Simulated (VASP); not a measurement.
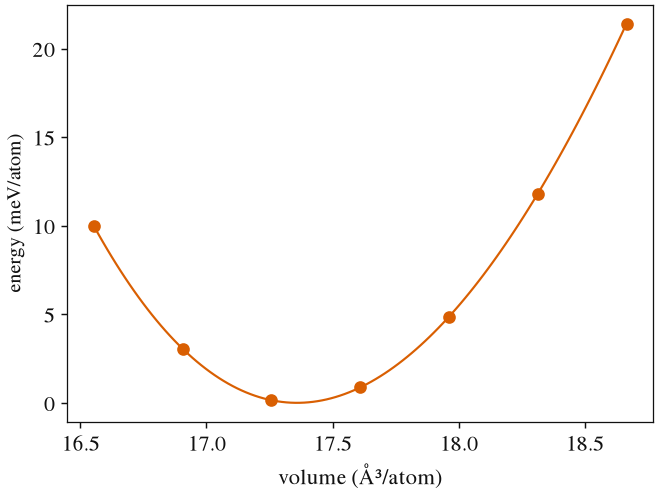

Plotted: energy against volume.

Method: plane-wave DFT, no spin polarisation; energies at scaled volumes of the given cell, shape and fractions fixed, counted from the fit's minimum, third-order Birch-Murnaghan fit (VASP 6.6.1). Level: PBEsol.

Q: For which of these solids was it computed?
A. PbO, P4/nmm (No. 129)
B. Sb, R-3m (No. 166)
C. MgS, Fm-3m (No. 225)

A: C, MgS: energy from 0.14 meV/atom to 21.42 meV/atom, V0 17.36 Å³/atom, B0 78.9 GPa. The others give: Sb, energy from 0.07 meV/atom to 24.78 meV/atom, V0 30.31 Å³/atom, B0 58 GPa; PbO, energy from 0.34 meV/atom to 21.59 meV/atom, V0 19.78 Å³/atom, B0 83.8 GPa.

For PbO, limits of the calculation: spin-orbit coupling left out, heavy elements; the atomic fractions, and in a volume scan the shape, are frozen while scaling, which makes layered, chain and framework solids too stiff.

For Sb, limits of the calculation: the atomic fractions, and in a volume scan the shape, are frozen while scaling, which makes layered, chain and framework solids too stiff.

Wall time of the runs with 2 to 4 atoms in the input: PBEsol single point (3 runs), 14 to 46 s each; PBEsol equation of state (20 runs), 11 s to 5.4 min each. They ran on one MPI rank of various AMD EPYC and Intel Xeon processors. Launch command: `mpirun -np 1 vasp_std > vasp.out`. This isn't a like-for-like benchmark. The hosts were shared with other jobs.
